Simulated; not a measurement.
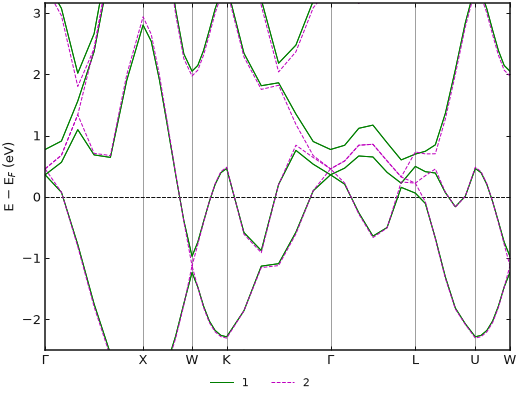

Band structures of fcc Ta, space group Fm-3m, 1 atom in the primitive cell (cubic a = 4.220 Å), by two methods on the same cell. Each is counted from its own Fermi level.

### Which curve is which? The methods: PBEsol+SOC, PBEsol.

1 is PBEsol+SOC; 2 is PBEsol. PBEsol+SOC gives a metal and PBEsol gives a metal. Spin-orbit coupling splits levels that are degenerate without it.

Settings. PBEsol+SOC: all-electron LAPW, relativistic spinors, spin-orbit coupling, no magnetisation, 8×8×8 k mesh, Fermi-Dirac smearing of 0.05 eV. PBEsol: all-electron LAPW, no spin polarisation, no spin-orbit coupling, 8×8×8 k mesh, Fermi-Dirac smearing of 0.05 eV.

The cell is at −5 GPa in PBEsol and −5 GPa in PBEsol+SOC. This isn't the form of Ta at room conditions, which is bcc.

Wall times: PBEsol band structure, 5.8 s; PBEsol band structure with spin-orbit coupling, 54 s. They ran on one thread of Arm Neoverse V1. Each time covers all that its run computed. The hosts were shared, and the program was a development build.
